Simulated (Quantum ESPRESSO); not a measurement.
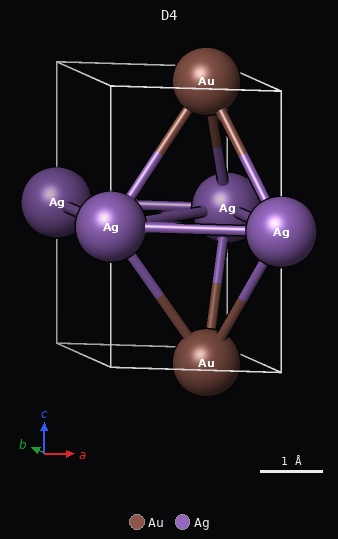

Crystalline AgAu (set up in P-6m2), relaxed (cell and atoms) with several dispersion corrections. The picture shows the result with D4. A ball-and-stick model of the cell of the calculation, seen slightly off an axis.

Computed with Quantum ESPRESSO 7.5: PBEsol, GBRV 1.5 PBEsol. Settings: plane-wave cutoff 761.9 eV; k-point mesh 10 × 10 × 6; occupations fermi-dirac; smearing width 0.05 eV; optimiser BFGS; no spin polarisation.

| dispersion correction | volume (Å³/atom) | a (Å) | c (Å) |
| --- | --- | --- | --- |
| D3(BJ) | ? | ? | ? |
| D4 | 16.444 | 2.855 | 4.659 |
| D3 | 16.434 | 2.855 | 4.658 |
| none | 16.828 | 2.876 | 4.697 |

Fill in the missing row.

With D3(BJ) the volume is the smallest of the series, below D3 (16.434). The calculation gives 16.341 Å³/atom (a = 2.847 Å, c = 4.655 Å). In order of volume: D3(BJ) < D3 < D4 < none; the spread is 3.0 %.

Each member starts from this one structure; whether another phase lies lower wasn't checked.

Timing: 4 timed runs behind this (inputs of 2 atoms) needed 1.8 to 2.1 min of wall time each, on 2 MPI ranks of Arm Neoverse V2. Of these: PBEsol+D3 cell relaxation, 1.8 min; PBEsol+D4 cell relaxation, 2.1 min. Each time covers all that its run computed. The hosts were shared, so the times are rough.
